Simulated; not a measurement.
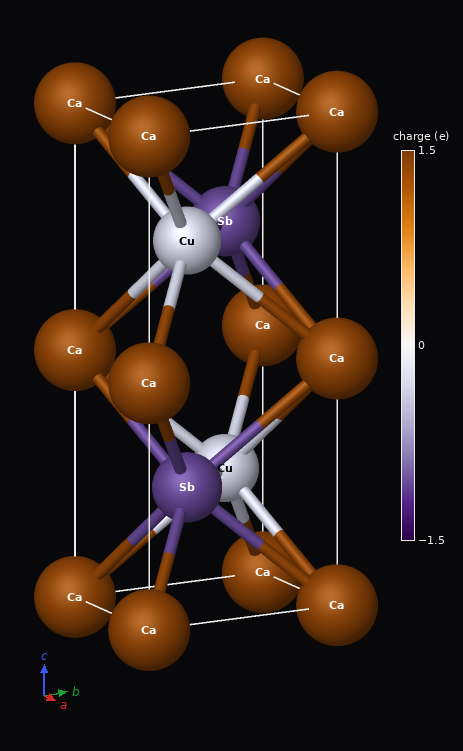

Shown here is a ball-and-stick view of the crystal, taken slightly off an axis. Lines trace the edges of the simulation cell. The atoms of this CaCuSb cell are coloured by their Bader charge.

All computed values are from the program, DFT PBE, scalar-relativistic, plane waves, PAW. Settings: 420 eV cutoff, a 9×9×6 sampling of the Brillouin zone, Gaussian smearing of 0.1 eV, no spin polarisation.

Q: What charges do the elements carry?

A: Most positive: Ca; most negative: Sb. Charges: about Ca +1.4 e; Cu -0.3 e; Sb -1.1 e.

Starting structure: a structure as deposited in the Crystallography Open Database. Earlier steps of the study may have refined or changed the cell and positions. The program was used for an electronic-structure calculation on it.

The PBE single point behind this (6 atoms in its input) needed 2.5 min (wall time) on one thread of Arm Neoverse V2. The host was shared, so the time is rough. The program was a development build.
